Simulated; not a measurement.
System: CoGe, space group P2_13 (No. 198).

The cell holds 8 atoms.

How it was computed, with an electronic-structure code: volume and cell lengths of one structure relaxed by several density functionals; plane waves with PAW datasets, Γ-centred k mesh. All runs: no spin polarisation.

occupations Gaussian; smearing width 0.1 eV.

The space group named is that of the starting cell.

Describe the result: the volume by functional. The cases: PBE+D3(BJ); LDA; PBE.

LDA gives 11.588 Å³/atom, PBE+D3(BJ) 12.001 Å³/atom and PBE 12.449 Å³/atom.

| functional | volume (Å³/atom) |
| --- | --- |
| PBE+D3(BJ) | 12.001 |
| LDA | 11.588 |
| PBE | 12.449 |

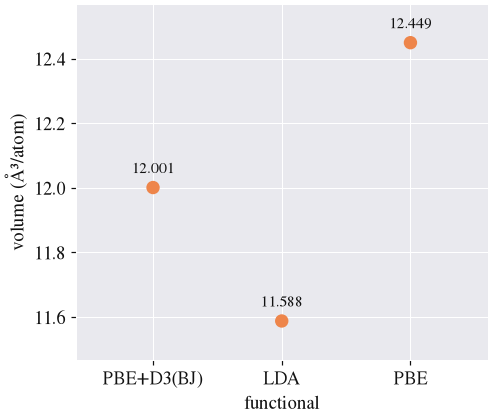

Limits of the calculation: no spin polarisation, a magnetic state may lie lower.

Time and hardware: 3 of the runs behind this (inputs of 8 atoms) took 86 to 97 s of wall time each, on 2 threads of Arm Neoverse V2 or Intel Xeon Platinum 8488C (Sapphire Rapids). The hosts were shared, and the program was a development build.
